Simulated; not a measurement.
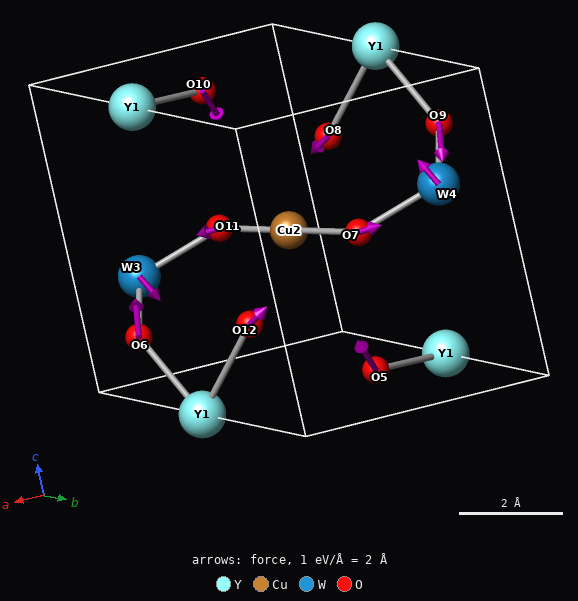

Starting geometry of crystalline YCuW$_{2}$O$_{8}$ (built on the database structure type) with the computed forces as purple arrows. A ball-and-stick model of the cell of the calculation, seen from a free direction.

These are results of DFT, r2SCAN, plane waves, PAW, not measurements.

Input
```yaml
crystal:
  lattice:
    - [5.0763036837, 0.0265069692, -0.0050811823]
    - [-2.3879639442, 5.5386506906, -0.0306966871]
    - [-0.2139536671, -2.2895812082, 5.7064623909]
  atoms:
    - { symbol: "Y", position: [0.0, 0.5, 0.0] }
    - { symbol: Cu, position: [0.5, 0.5, 0.5] }
    - { symbol: W, position: [0.7545359791, 0.0183127703, 0.3310722061] }
    - { symbol: W, position: [0.2454640209, 0.9816872297, 0.6689277939] }
    - { symbol: O, position: [0.4867533319, 0.7618517256, 0.0808583731] }
    - { symbol: O, position: [0.9799698181, 0.2403417817, 0.2100550978] }
    - { symbol: O, position: [0.4580492042, 0.7966039419, 0.5275960887] }
    - { symbol: O, position: [0.0292639724, 0.1926762385, 0.6683018994] }
    - { symbol: O, position: [0.0200301819, 0.7596582183, 0.7899449022] }
    - { symbol: O, position: [0.5132466681, 0.2381482744, 0.9191416269] }
    - { symbol: O, position: [0.5419507958, 0.2033960581, 0.4724039113] }
    - { symbol: O, position: [0.9707360276, 0.8073237615, 0.3316981006] }
kpoints:
  mp_grid: { grid: [6, 4, 4] }
hamiltonian:
  xc: r2scan
scf:
  occupations: { method: fermi_dirac, width: 0.02 }
relax:
  f_tol: 0.005
  cell: {}
output:
  write_density: true
  write_potential: true
  elf: true
  volumetric_format: npy
```

Command:
```bash
dft run input.yaml --threads 8 --pin off --max-ram 11059MiB --backend cpu --events-out ev --progress --plain --runs-dir out
```

**What follows when this structure is relaxed?**

It isn't relaxed: the largest force vector, on O atoms, is 0.53 eV/Å. The final displacements have little in common with the starting forces (cosine between the two patterns −0.16). Over 7 accepted moves (9 points after the start) the energy falls by 82.0 meV per cell of the calculation. The largest force component goes from 0.44 to 0.0015 eV/Å. Pressure: −5.04 GPa at the start and 0.02 GPa at the end. The line search rejected the trial step at point 7 of the run, counted from 0. At 1 point the geometry stayed and the basis and grid were re-selected for the new cell (energy shift of 4.3 meV per cell of the calculation at most each time). The largest moves relative to the cell, 0.070 Å, are those of O5 and O10. O10 goes along [−1 −1 2]. Largest moves by element: O 0.070 Å, W 0.021 Å. Cu and Y stay in place. The drawn cell changes as follows: a 5.076 → 4.999 Å (−1.5 %), b 6.032 → 6.013 Å (−0.3 %), c 6.152 → 6.038 Å (−1.9 %), α 109.4° → 109.6°, β 92.2° → 91.9°, γ 113.0° → 113.1°; the volume changes by −3.8 %. Some distances before and after: Y1–O12 2.312 → 2.282 Å, W3–O7 2.270 → 2.248 Å, W3–O8 2.130 → 2.108 Å, W3–O12 1.980 → 1.962 Å. Among the angles between lasting bonds that change: Y1–O6–W3 146.4° → 143.3°, Y1–O5–W3 137.2° → 135.1°. The space group stays P-1 (No. 2). The run took 3.1 min on 8 threads of Arm Neoverse N1, with other jobs on the host, peak memory 1.5 GiB.
